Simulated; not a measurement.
AlClO: several calculations on one system

**1. Relaxation**

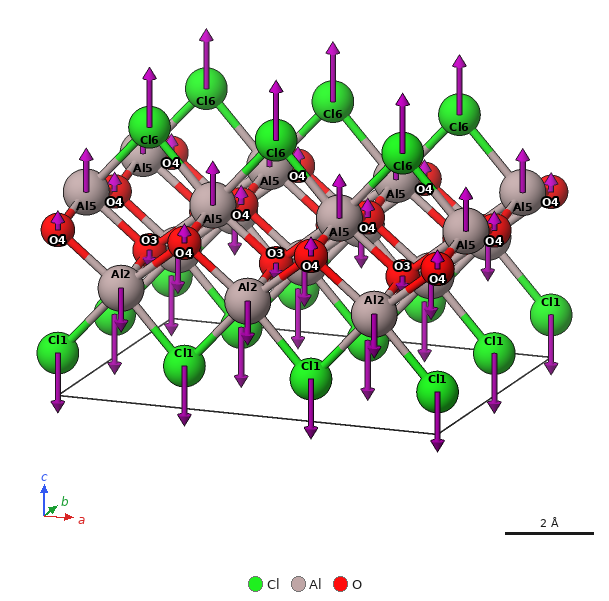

This is a relaxation of a slab of composition AlClO. The starting structure is drawn; purple arrows show the displacements, 50 times their true length.

The picture is a ball-and-stick view of the 3 × 2 repeat of the cell, outlined in the plane, without the vacuum, seen slightly off an axis.

Case: biaxial strain -0.020, atoms relaxed.

Computed with an electronic-structure code, DFT PBE+D3(BJ), scalar-relativistic, plane waves, PAW. Set-up: plane-wave cutoff 420 eV; k-point mesh 8 × 6 × 1; occupations gaussian; smearing width 0.02 eV; no spin polarisation; atoms relaxed in a fixed cell; force threshold 0.01 eV/Å; at most 40 steps.

Q: What happened in the run?

A: After 4 geometry steps the energy has fallen by 10.6 meV per cell of the calculation. The largest force component goes from 0.24 to 0.0033 eV/Å. The largest moves relative to the layer's centre, 0.029 Å, are those of Cl1 and Cl6. Cl1 goes along the normal (−c). Largest moves by element: Cl 0.029 Å, Al 0.021 Å, O 0.009 Å. The cell doesn't change. Among the contacts that change: Al2–O4 1.970 → 1.989 Å, Al5–Cl6 2.284 → 2.289 Å.

**2. Relaxation**

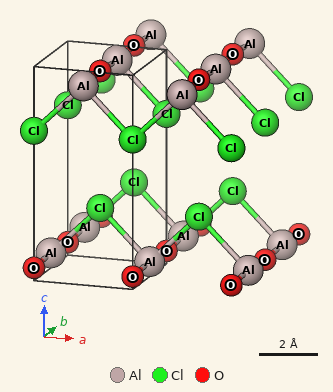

This is the input geometry for a relaxation of a crystal of AlClO (set up in Pmmn) (coarse preliminary run). Style: ball-and-stick. Shown: the cell of the calculation, repeated 2 × 2 × 1 with one cell outlined, slightly off an axis.

These are results of DFT PBE+D3(BJ), scalar-relativistic, plane waves, PAW, not measurements.

Input file:
```yaml
crystal:
  lattice:
    - [3.61, 0.0, 0.0]
    - [0.0, 3.62, 0.0]
    - [0.0, 0.0, 7.67]
  atoms:
    - { symbol: Al, position: [0.0, 0.5, 0.07] }
    - { symbol: Al, position: [0.5, 0.0, 0.93] }
    - { symbol: Cl, position: [0.5, 0.5, 0.3] }
    - { symbol: Cl, position: [0.0, 0.0, 0.7] }
    - { symbol: O, position: [0.5, 0.5, 0.94] }
    - { symbol: O, position: [0.0, 0.0, 0.06] }
basis:
  ecutwfc: 420
kpoints:
  mp_grid: { grid: [6, 6, 4] }
hamiltonian:
  xc: pbe
  dispersion: d3bj
scf:
  occupations: { method: gaussian, width: 0.1 }
output:
  forces: true
  stress: true
  eigenvalues: true
relax:
  adjacent_minimum: "off"
  f_tol: 0.05
  max_steps: 80
  cell: { stress_tol: 0.5 }
```

Predict the outcome.

Answer. The largest moves relative to the cell, 0.28 Å, are those of Al1 and Al2. Al2 goes along −c. By element the largest moves are Al 0.28 Å, Cl 0.15 Å, O 0.08 Å. The volume changes by −10.2 %, with a 3.610 → 3.156 Å (−12.6 %), b 3.620 → 3.636 Å (+0.4 %), c 7.670 → 7.843 Å (+2.3 %). Near-neighbour distances that change, for instance: Al1–Cl3 2.524 → 2.303 Å, Al1–O5 2.062 → 1.996 Å, Al1–O6 1.812 → 1.870 Å. Among the angles between lasting bonds that change: Al2–O5–Al2 175.1° → 152.9°, O6–Al1–O6 175.1° → 152.9°, Al1–O5–Al1 122.2° → 104.5°. The space group stays Pmmn (No. 59). Over 6 accepted moves (7 points after the start) the energy falls by 308 meV per atom. Largest force component: 2.8 eV/Å at the start, 0.0099 eV/Å at the end. Pressure: −4.13 GPa at the start and −0.10 GPa at the end. The SCF was repeated once at an unchanged geometry on a basis and grid sized afresh for the cell, which shifted the energy by 0.7 meV per atom at most.

After the run, drawn alike:

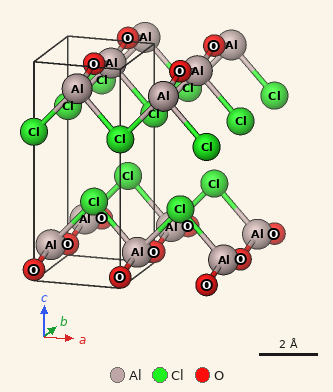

**3. A change**

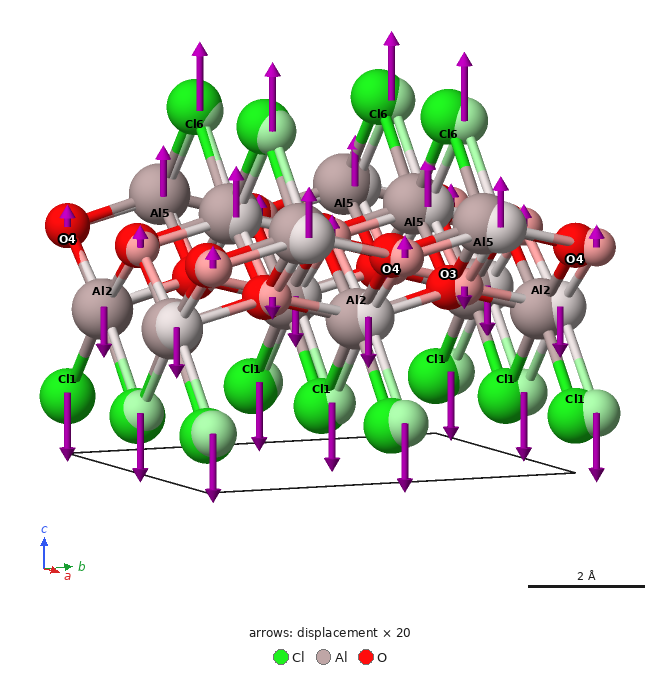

A slab of composition AlClO (cut from the Pmmn phase), drawn pale, and a changed version of it, drawn solid. The purple arrows show how the atoms are displaced (without the part that the change of the cell carries along), magnified 20 times. The picture is a ball-and-stick view of the 2 × 2 repeat of the cell, outlined in the plane, without the vacuum, seen slightly off an axis.

Computed with DFT PBE+D3(BJ), scalar-relativistic, plane waves, PAW. Set-up: plane-wave cutoff 420 eV; k-point mesh 8 × 6 × 1; occupations gaussian; smearing width 0.02 eV; no spin polarisation.

Describe the change and its computed effect.

The sheet is strained in its plane (biaxially) by −4.0 %. The atoms are relaxed. It costs 43.4 meV per atom. In the plane the drawn cell goes a 6.305 → 6.053 Å (−4.0 %), b 7.272 → 6.982 Å (−4.0 %). The largest moves relative to the cell and the layer's centre, 0.061 Å, are those of Cl1 and Cl6. Cl6 goes along the normal (+c). Largest moves by element: Cl 0.061 Å, Al 0.045 Å, O 0.020 Å. Near-neighbour distances before and after: Al–O 1.871 → 1.806 Å, Al–Cl 2.305 → 2.274 Å, Al–O 1.994 → 1.986 Å. The space group stays Pmmn (No. 59).

**4. Series**

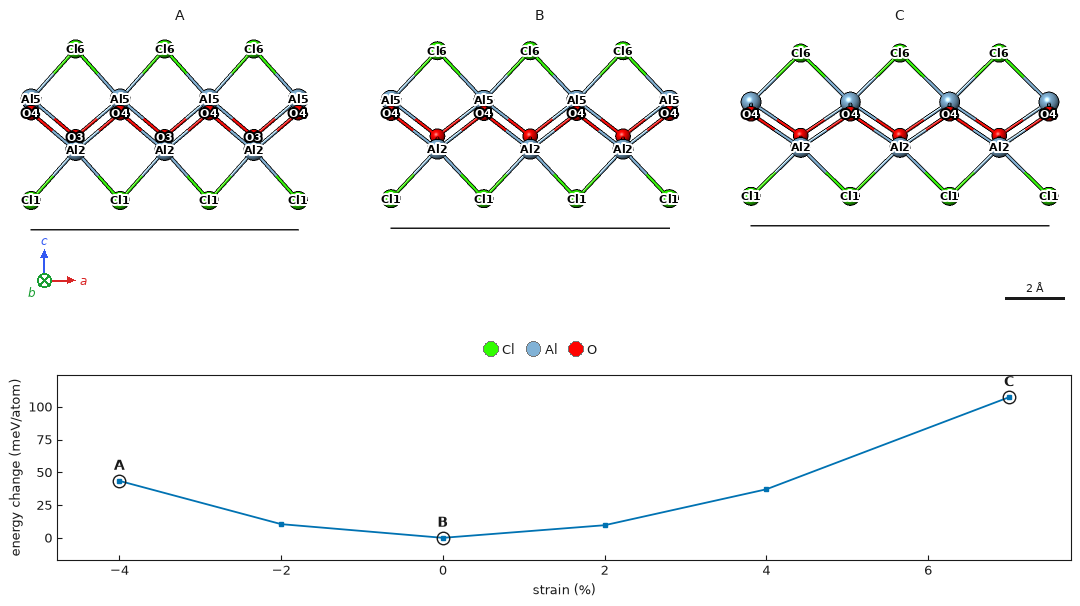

Members of a series of calculations on a slab of composition AlClO (cut from the Pmmn phase), marked on the first curve. The picture is a ball-and-stick view of the 3 × 1 repeat of the cell, outlined in the plane, without the vacuum, seen along the b axis.

All numbers below come from an electronic-structure code, DFT PBE+D3(BJ), scalar-relativistic, plane waves, PAW. Settings: plane-wave cutoff 420 eV; k-point mesh 8 × 6 × 1; occupations gaussian; smearing width 0.02 eV; no spin polarisation.

> Describe the series.

A sheet under strain in its plane, biaxially. A (strain −4.0 %): energy change 43.4 meV/atom. B (strain 0.0 %): energy change 0.0 meV/atom. C (strain 7.0 %): energy change 107 meV/atom. The rest compares A with C. In the plane the drawn cell goes a 9.079 → 10.119 Å (+11.5 %), b 3.491 → 3.891 Å (+11.5 %). Among the bonded contacts that change: Al–O 1.806 → 1.986 Å, Al–Cl 2.274 → 2.368 Å, Al–O 1.986 → 2.037 Å.

Wall times with 6 atoms in the input, where recorded: PBE+D3(BJ) cell relaxation (2 runs), 27 to 58 s each on 1 to 2 threads; PBE+D3(BJ) relaxation (5 runs), 52 to 75 s each on one thread. They ran on Intel Xeon Platinum 8488C (Sapphire Rapids), where recorded. This isn't a like-for-like benchmark. Some hosts were shared, and the program was a development build.
